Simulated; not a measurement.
## Two runs on W

System: W (Im-3m, 1 atom in the cell).
Method of the first run: Kohn-Sham DFT of a periodic cell, PBEsol, built-in PAW, no spin polarisation.

The structure derives from an entry of the Crystallography Open Database. Text and figures count atoms from 1; the logs count them from 0 in places.

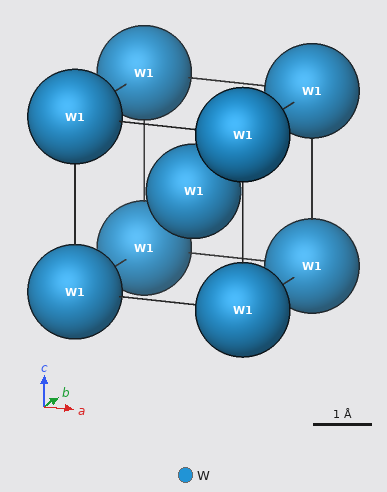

The input geometry (spheres-only view of the cell 2 times as large as that of the calculation, set on its symmetry axes, seen slightly off an axis; atoms are numbered from 1 in the order of the input).

Input file, the first run:
```yaml
crystal:
  lattice:
    - [-1.582345, 1.582345, 1.582345]
    - [1.582345, -1.582345, 1.582345]
    - [1.582345, 1.582345, -1.582345]
  atoms:
    - { symbol: W, position: [0.0, 0.0, 0.0] }
hamiltonian:
  xc: pbesol
  pseudopotentials: { kind: paw }
kpoints:
  mp_grid: { grid: [12, 12, 12] }
scf:
  occupations: { method: fermi_dirac, width: 0.05 }
output:
  forces: true
  stress: true
relax:
  f_tol: 0.01
  max_steps: 40
  cell: { stress_tol: 0.05 }
```

Launched with:
```bash
dft run input.yaml --threads 2 --pin off --max-ram 5632MiB --backend cpu --events-out ev --progress --plain --runs-dir out
```

Hardware: 2 threads of Intel Xeon @ 2.70GHz, 189 GiB of memory available, shared host.

Output, shortened to warnings, some set-up lines, iterations and results (the first run):
```
Basis set: ecut = 420 eV, 321 PW (Γ), exchange–correlation on 40×40×40 points (8 copies of the dense FFT grid, shifted against one another)
Symmetry: 48 space group operations
k-points: 72 of 1728
Initial density: superposition of atomic densities (neutral atoms: chi_scale 0, normalization atom), corrected by the library's trained network
[...]
SCF iter   1: F=—  HF=-10256.566395 eV  |F-HF|=—  |Δ(HF+E_count)|=         —  Δρ=1.83e-3  dr2=8.81e-5  ethr=1.77e-3  ⟨swp⟩=5.0  Hψ=4222  notcnv=0
SCF iter   2: F=—  HF=-10256.566228 eV  |F-HF|=—  |Δ(HF+E_count)|=   1.67e-4  Δρ=9.80e-4  dr2=3.01e-5  ethr=6.29e-7  ⟨swp⟩=2.2  Hψ=1834  notcnv=0
SCF iter   3: F=—  HF=-10256.566263 eV  |F-HF|=—  |Δ(HF+E_count)|=   3.47e-5  Δρ=2.55e-4  dr2=5.22e-6  ethr=2.15e-7  ⟨swp⟩=2.0  Hψ=1170  notcnv=0
SCF iter   4: F=—  HF=-10256.566262 eV  |F-HF|=—  |Δ(HF+E_count)|=   3.15e-7  Δρ=7.38e-5  dr2=6.97e-7  ethr=3.73e-8  ⟨swp⟩=2.5  Hψ=1058  notcnv=0
SCF iter   5: F=-10256.566262 eV  HF=-10256.566262 eV  |F-HF|=8.34e-8  |Δ(HF+E_count)|=   2.81e-7  Δρ=2.94e-5  dr2=9.91e-8  ethr=4.98e-9  ⟨swp⟩=2.9  Hψ=1252  notcnv=0
[... 21 lines ...]
SCF iter   2: F=—  HF=-10256.567705 eV  |F-HF|=—  |Δ(HF+E_count)|=   1.41e-6  Δρ=1.10e-5  dr2=2.54e-9  ethr=9.42e-11  ⟨swp⟩=2.2  Hψ=1265  notcnv=0
SCF iter   3: F=—  HF=-10256.567705 eV  |F-HF|=—  |Δ(HF+E_count)|=   1.15e-9  Δρ=1.02e-6  dr2=3.70e-11  ethr=1.82e-11  ⟨swp⟩=3.0  Hψ=1283  notcnv=0
SCF iter   4: F=-10256.567705 eV  HF=-10256.567705 eV  |F-HF|=1.82e-12  |Δ(HF+E_count)|=  2.91e-11  Δρ=1.51e-7  dr2=1.09e-12  ethr=1.00e-12  ⟨swp⟩=5.7  Hψ=2935  notcnv=0
SCF 5 converged in 4 iterations: F = -10256.567705 eV  dr2 = 1.09e-12
relax step   5: F+E_penalty+E_count = -10256.56770457 eV  Δ(F+E_penalty+E_count) = +6.237e-5 eV  max|allowed force component| = 0.000e0 eV/Å  Δτ_max = 0.0000 Å  P = +0.002 …
basis re-selected at this cell: Δ(F+E_penalty+E_count) = +6.237e-5 eV, ΔP = +0.000 GPa vs the last step (what re-selecting the basis moved, of the pressure what is left beyond the Pulay correction that the steps carried, after the strain that the cell walked since its last selection, with what the …
SCF converged after 4 iterations
Free energy (F): -10256.567705 eV
Harris-Foulkes:  -10256.567705 eV  (|F-HF|=1.82e-12)
Internal energy: -10256.562576 eV  (E = F + TS)
E sigma→0 (E₀):  -10256.565140 eV
Entropy (-TS):   -0.005128 eV (-5.128 meV/atom)
Fermi energy:    22.629639 eV
--- Per-component energies (eV) ---
  E_band       = -80.105611
  E_kinetic    = 450.737078
  E_local      = -594.222862  (includes V_loc(G=0)·N_el)
  E_nonlocal   = 3.012944
  E_hartree    = 213.211812
  E_xc         = -265.434483
  E_vxc        = -238.909739  (∫ρ·V_xc dr)
  E_paw        = -8436.075619  (= ΣΔE_a)
  E_vpaw       = -127.146619  (= ΣTr[D̂ρ^β])
  E_aug_tail   = -0.000058  (compensation charges beyond the density's cutoff)
  E_ewald      = -1628.013180
  E_core_change = 0.221792  (= ΣΔE_core)
  E_smearing   = -0.005128  (= −TS)
  E_closure    = 0.000000  (closes the sum)
  Σ components = -10256.567705   (vs F -10256.567705, Δ=0.00e0)
--- Forces (eV/Å), atoms counted from 1 ---
  atom   1  W      0.00000000    -0.00000000     0.00000000
  max |Σ_I F_I| component: 4.31e-32 eV/Å
--- Stress (GPa, compression-positive) ---
        0.001615       0.000000      -0.000000
        0.000000       0.001615       0.000000
       -0.000000       0.000000       0.001615
  P = ⅓ Tr σ = 0.0016 GPa (0.016 kbar)
--- Relaxed structure (4 steps of the walk, 3 accepted, 1 SCFs on fresh bases) ---
  F+E_penalty+E_count = -10256.56770457 eV   max|allowed force component| = 0.000e0 eV/Å   (the final SCF, on the basis selected at the relaxed cell)
  cell:  # Å, volume = 15.6949 Å³
    - [-1.577247613552886, 1.577247613552886, 1.577247613552886]
    - [1.577247613552886, -1.577247613552886, 1.577247613552886]
    - [1.577247613552886, 1.577247613552886, -1.577247613552886]
  atoms:
    - { symbol: W, position: [0.0, 0.0, 0.0] }
```

For the second run the input was changed thus:
```diff
+  dispersion: d3bj
```

What does this change do to the results?

The total energies belong to different models, so their difference says nothing on which is more stable or more accurate. The volume per atom goes from 15.69 to 15.32 Å³. The SCF takes 27 iterations over all geometry steps against 21.

Output, shortened to warnings, some set-up lines, iterations and results (the second run):
```
Basis set: ecut = 420 eV, 321 PW (Γ), exchange–correlation on 40×40×40 points (8 copies of the dense FFT grid, shifted against one another)
Symmetry: 48 space group operations
k-points: 72 of 1728
Initial density: superposition of atomic densities (neutral atoms: chi_scale 0, normalization atom), corrected by the library's trained network
[...]
SCF iter   1: F=—  HF=-10257.310425 eV  |F-HF|=—  |Δ(HF+E_count)|=         —  Δρ=1.83e-3  dr2=8.81e-5  ethr=1.77e-3  ⟨swp⟩=5.0  Hψ=4222  notcnv=0
SCF iter   2: F=—  HF=-10257.310258 eV  |F-HF|=—  |Δ(HF+E_count)|=   1.67e-4  Δρ=9.80e-4  dr2=3.01e-5  ethr=6.29e-7  ⟨swp⟩=2.2  Hψ=1834  notcnv=0
SCF iter   3: F=—  HF=-10257.310293 eV  |F-HF|=—  |Δ(HF+E_count)|=   3.47e-5  Δρ=2.55e-4  dr2=5.22e-6  ethr=2.15e-7  ⟨swp⟩=2.0  Hψ=1170  notcnv=0
SCF iter   4: F=—  HF=-10257.310292 eV  |F-HF|=—  |Δ(HF+E_count)|=   3.15e-7  Δρ=7.38e-5  dr2=6.97e-7  ethr=3.73e-8  ⟨swp⟩=2.5  Hψ=1058  notcnv=0
SCF iter   5: F=-10257.310292 eV  HF=-10257.310292 eV  |F-HF|=8.34e-8  |Δ(HF+E_count)|=   2.81e-7  Δρ=2.94e-5  dr2=9.91e-8  ethr=4.98e-9  ⟨swp⟩=2.9  Hψ=1252  notcnv=0
[... 29 lines ...]
SCF iter   3: F=—  HF=-10257.328258 eV  |F-HF|=—  |Δ(HF+E_count)|=   7.83e-9  Δρ=2.77e-6  dr2=2.93e-10  ethr=2.33e-10  ⟨swp⟩=2.4  Hψ=1273  notcnv=0
SCF iter   4: F=—  HF=-10257.328258 eV  |F-HF|=—  |Δ(HF+E_count)|=  1.11e-10  Δρ=4.68e-7  dr2=1.60e-11  ethr=2.10e-12  ⟨swp⟩=2.9  Hψ=1301  notcnv=0
SCF iter   5: F=-10257.328258 eV  HF=-10257.328258 eV  |F-HF|=0.00e0  |Δ(HF+E_count)|=  7.28e-12  Δρ=3.72e-8  dr2=7.49e-14  ethr=1.00e-12  ⟨swp⟩=5.7  Hψ=2924  notcnv=0
SCF 6 converged in 5 iterations: F = -10257.328258 eV  dr2 = 7.49e-14
relax step   6: F+E_penalty+E_count = -10257.32825769 eV  Δ(F+E_penalty+E_count) = +2.119e-4 eV  max|allowed force component| = 0.000e0 eV/Å  Δτ_max = 0.0000 Å  P = -0.002 …
basis re-selected at this cell: Δ(F+E_penalty+E_count) = +2.119e-4 eV, ΔP = -0.001 GPa vs the last step (what re-selecting the basis moved, of the pressure what is left beyond the Pulay correction that the steps carried, after the strain that the cell walked since its last selection, with what the …
SCF converged after 5 iterations
Free energy (F): -10257.328258 eV
Harris-Foulkes:  -10257.328258 eV  (|F-HF|=0.00e0)
Internal energy: -10257.323006 eV  (E = F + TS)
E sigma→0 (E₀):  -10257.325632 eV
Entropy (-TS):   -0.005252 eV (-5.252 meV/atom)
Fermi energy:    23.290170 eV
--- Per-component energies (eV) ---
  E_band       = -71.438916
  E_kinetic    = 452.063782
  E_local      = -577.404770  (includes V_loc(G=0)·N_el)
  E_nonlocal   = 3.187848
  E_hartree    = 208.753721
  E_xc         = -265.890143
  E_vxc        = -239.503361  (∫ρ·V_xc dr)
  E_paw        = -8436.207656  (= ΣΔE_a)
  E_vpaw       = -127.289787  (= ΣTr[D̂ρ^β])
  E_aug_tail   = -0.000067  (compensation charges beyond the density's cutoff)
  E_ewald      = -1641.277608
  E_disp       = -0.769904  (pairwise vdW)
  E_core_change = 0.221792  (= ΣΔE_core)
  E_smearing   = -0.005252  (= −TS)
  E_closure    = 0.000000  (closes the sum)
  Σ components = -10257.328258   (vs F -10257.328258, Δ=0.00e0)
--- Forces (eV/Å), atoms counted from 1 ---
  atom   1  W     -0.00000000     0.00000000     0.00000000
  max |Σ_I F_I| component: 1.15e-31 eV/Å
--- Stress (GPa, compression-positive) ---
       -0.001855      -0.000000      -0.000000
        0.000000      -0.001855      -0.000000
       -0.000000       0.000000      -0.001855
  P = ⅓ Tr σ = -0.0019 GPa (-0.019 kbar)
--- Relaxed structure (5 steps of the walk, 4 accepted, 1 SCFs on fresh bases) ---
  F+E_penalty+E_count = -10257.32825769 eV   max|allowed force component| = 0.000e0 eV/Å   (the final SCF, on the basis selected at the relaxed cell)
  cell:  # Å, volume = 15.3175 Å³
    - [-1.5645006615532386, 1.5645006615532386, 1.5645006615532386]
    - [1.5645006615532386, -1.5645006615532386, 1.5645006615532386]
    - [1.5645006615532386, 1.5645006615532386, -1.5645006615532386]
  atoms:
    - { symbol: W, position: [0.0, 0.0, 0.0] }
```

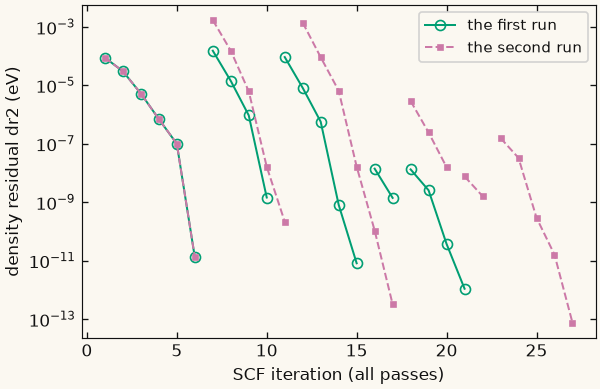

Convergence of the two runs: density residual dr2 against the SCF iteration. A break in a curve parts two SCF passes. The first run takes 21 iterations in all, and the second run takes 27.

The two runs side by side:

```csv
quantity,the first run,the second run
outcome,converged,converged
free energy per atom (eV),−10256.5677,−10257.3283
"energy per atom, smearing taken to zero (eV)",−10256.5651,−10257.3256
pressure (GPa),0.00,0.00
volume per atom (Å³),15.69,15.32
largest force (eV/Å),0.000,0.000
SCF iterations,21,27
irreducible k-points,72,72
wall time (shared host),1.9 s,2.8 s
```

For both runs: Spin–orbit coupling is left out, which matters for W.
